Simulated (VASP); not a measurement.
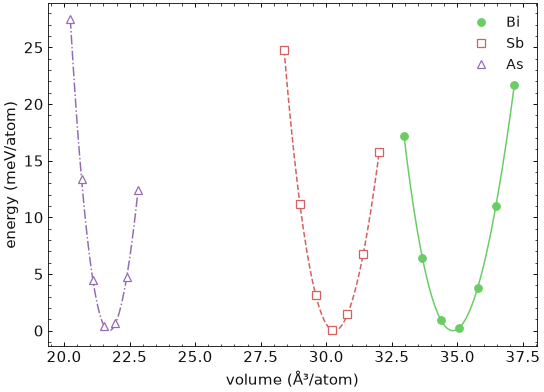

The plot gives the computed energy against volume, with one curve for each element, for As, Bi and Sb (all in space group R-3m (No. 166)).

Calculation (VASP 6.6.1): plane-wave DFT, no spin polarisation; energies at scaled volumes of the given cell, shape and fractions fixed, counted from the fit's minimum, third-order Birch-Murnaghan fit. Level: PBEsol.

- occupations: Fermi–Dirac
- smearing width: 0.05 eV
- potentials: VASP PAW PBE potentials, recommended
- wave cutoff: 520 eV

Settings that differ: Bi: k mesh 7×7×7; Sb: k mesh 8×8×8; As: k mesh 9×9×9.

Q: Order the curves by fitted equilibrium volume, smallest first.

A: As 21.719, Sb 30.309, Bi 34.829 Å³/atom.

Q: Order the curves by fitted bulk modulus, smallest first.

A: Bi 49.8, Sb 58.0, As 77.3 GPa.

Limits of the calculation: spin-orbit coupling left out, heavy elements (Bi); the atomic fractions, and in a volume scan the shape, are frozen while scaling, which makes layered, chain and framework solids too stiff.

The computed values:

Bi:
```csv
volume (Å³/atom),energy (meV/atom)
32.97,17.19
33.67,6.43
34.37,0.97
35.07,0.26
35.77,3.77
36.47,11.05
37.17,21.69
```

Sb:
```csv
volume (Å³/atom),energy (meV/atom)
28.39,24.78
29.00,11.16
29.60,3.13
30.21,0.07
30.81,1.45
31.41,6.81
32.02,15.74
```

As:
```csv
volume (Å³/atom),energy (meV/atom)
20.24,27.52
20.67,13.35
21.10,4.48
21.53,0.40
21.96,0.64
22.39,4.77
22.82,12.40
```

Wall time of the runs with 2 atoms in the input: PBEsol single point (3 runs), 13 to 42 s each; PBEsol equation of state (18 runs), 12 s to 5.4 min each. They ran on one MPI rank of Intel Xeon 6975P-C (Granite Rapids) or Intel Xeon Platinum 8488C (Sapphire Rapids). Launch command: `mpirun -np 1 vasp_std > vasp.out`. This isn't a like-for-like benchmark. The hosts were shared with other jobs.
